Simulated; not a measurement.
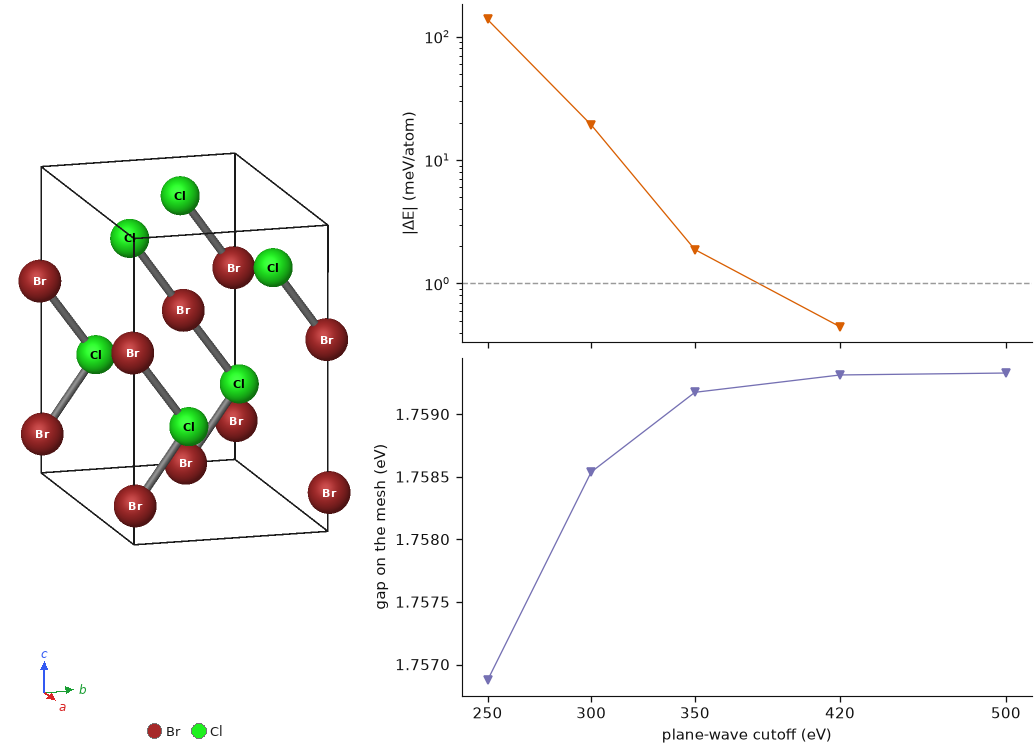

Beside the plot: the structure in its conventional cell.

Convergence test: the plane-wave cutoff (density cutoff scaled with it) is varied and all else is held.
- system: BrCl (Cmc2_1, 4 atoms in the cell)
- method: DFT PBEsol, scalar-relativistic, plane waves, PAW; 6×6×4 k-mesh, Gaussian smearing of 0.02 eV
ΔE is the free energy less its value at the largest setting, 500 eV.
Dashed lines or grey bands mark the tolerance: 1 meV/atom.
The atoms sit off their equilibrium sites.

> What is enough for the free energy to 1 meV/atom?

The free energy is within 1 meV/atom of the largest setting's value from 420 eV on. It is off by 140 meV/atom at 250 eV, 19 meV/atom at 300 eV and 1.9 meV/atom at 350 eV (always above it). The smaller bases give higher energies, which fall towards the limit as the basis grows.

> How does the gap on the mesh behave (tolerance 0.02 eV)?

The gap on the mesh is within 0.02 eV of the largest setting's value at every setting shown, 250 eV included. The largest deviation is 0.002 eV.

Time and hardware: 5 timed runs behind this (PBEsol single point; inputs of 4 atoms) took 2.6 to 6.1 s of wall time each (median 3.8 s), on 2 threads (processor not recorded). The program was a development build.
